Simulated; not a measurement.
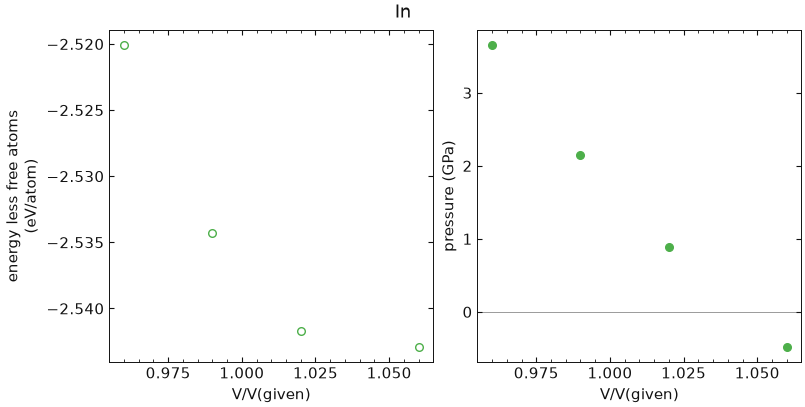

**Figure.** Energy less free atoms and pressure against V/V(given) for In, space group R-3m (No. 166).

V(given) is 26.42 Å³/atom.

The energy less free atoms falls from −2.5201 eV/atom at V/V(given) 0.96 to −2.5429 eV/atom at 1.06. The pressure falls from 3.651 GPa at V/V(given) 0.96 to −0.478 GPa at 1.06, and changes sign near 1.05.

Method: periodic Kohn-Sham DFT of a crystal at fixed atoms, scaled to the stated factor times the given cell; pressure positive in compression, energy less spherical unpolarised free atoms. Level: PBE.

```json
{"setting": "method", "value": "all-electron LAPW"}
{"setting": "relativity", "value": "scalar"}
{"setting": "k mesh", "value": "14×14×14"}
{"setting": "occupations", "value": "Fermi–Dirac"}
{"setting": "smearing width", "value": "0.05 eV"}
{"setting": "basis error target", "value": "0.5 (meV/atom)"}
{"setting": "nucleus", "value": "Gaussian"}
```

Cell as given: a = 8.431 Å, b = 8.431 Å, c = 8.431 Å, α = 22.84°, β = 22.84°, γ = 22.84°; 3 atoms.

Caveats: the atomic fractions, and in a volume scan the shape, are frozen while scaling, which makes layered, chain and framework solids too stiff.

Run times: 4 timed runs behind this (inputs of 3 atoms) took 70 to 73 s of wall time each, on one thread of Intel Xeon 6975P-C (Granite Rapids). Launch command: `dft run input.yaml --threads 1 --pin off --max-ram 6144MiB --backend cpu --events-out ev --progress --plain --runs-dir out`. The hosts were shared, and the program was a development build.
